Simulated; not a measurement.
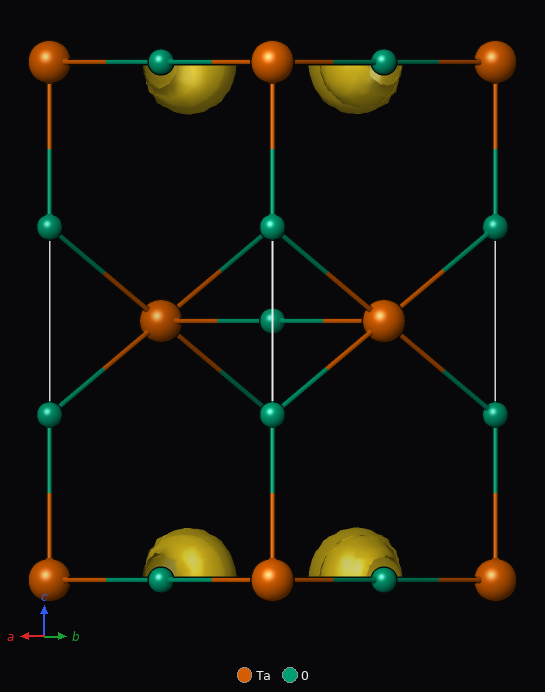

Ta$_{2}$O$_{5}$. Density of the Kohn–Sham states from −0.6 to 0.0 eV about the valence-band maximum (the top of the valence band), scaled to one electron a cell: yellow surface at 0.08 1/Å³, in the conventional cell seen along [110].

Space group Pmmm; not relaxed (largest force 0.8 eV/Å); the calculation finds a residual pressure of about 3 GPa at this fixed cell. Spin-orbit coupling, left out here, splits and shifts the levels of such heavy elements, by tenths of an eV up to several eV.

All numbers below come from DFT PBEsol, scalar-relativistic, plane waves, PAW.

Core electrons are frozen (PAW), so the fields are smoothed inside the atomic spheres.

Input

```
crystal:
  lattice:
    - [3.677, 0.0, 0.0]
    - [0.0, 3.897, 0.0]
    - [0.0, 0.0, 6.217]
  atoms:
    - { symbol: Ta, position: [0.5, 0.0, 0.5] }
    - { symbol: Ta, position: [0.0, 0.0, 0.0] }
    - { symbol: O, position: [0.0, 0.0, 0.319] }
    - { symbol: O, position: [0.0, 0.0, 0.681] }
    - { symbol: O, position: [0.5, 0.5, 0.5] }
    - { symbol: O, position: [0.5, 0.0, 0.0] }
    - { symbol: O, position: [0.0, 0.5, 0.0] }
basis:
  ecutwfc: 500
  fft_grid_basis: typed
kpoints:
  mp_grid: { grid: [8, 6, 4] }
hamiltonian:
  xc: pbesol
  pseudopotentials: { kind: paw }
scf:
  occupations: { method: gaussian, width: 0.05 }
  n_extra_bands: 7
output:
  forces: true
  stress: false
  eigenvalues: true
  bader: false
  write_density: false
  volumetric_format: npy
  band_densities:
    - { e_range: [-0.69, -0.08] }
    - { e_range: [0.07, 0.68] }
    - { e_range: [-7.66, -5.09] }
    - { e_range: [-5.09, -2.55] }
    - { e_range: [-19.53, -15.51] }
  dos:
    e_range: [-30, 8]
    de: 0.02
    method: { smearing: { sigma: 0.03, scheme: gaussian } }
    projected: { site_lists: { O: [O], Ta: [Ta] } }
checkpoint:
  read: start.run
  write: ck
  compress: false
  write_wavefunctions: false
  write_every: 100000
```

Command:

```sh
dft run input.yaml --threads 2 --pin off --max-ram 4096MiB --backend cpu --events-out ev --progress --plain --runs-dir out
```

The picture shows the conventional cell (a = 3.68 Å, b = 3.90 Å, c = 6.22 Å, α = 90.00°, β = 90.00°, γ = 90.00°).

**Which atoms and orbitals make up these states?**

Projected on a minimal set of atomic orbitals (Löwdin), they are O 2p (over 95 %).
In space (atomic cells sized by Bader volumes) the density divides as O over 95 % and Ta little.
It nearly vanishes midway along the shortest O–Ta contact.
Little of the density lies between the atoms' surroundings.

Cost of the run: 12 s on 2 threads of Arm Neoverse N1, with other jobs on the host, peak memory 0.47 GiB.
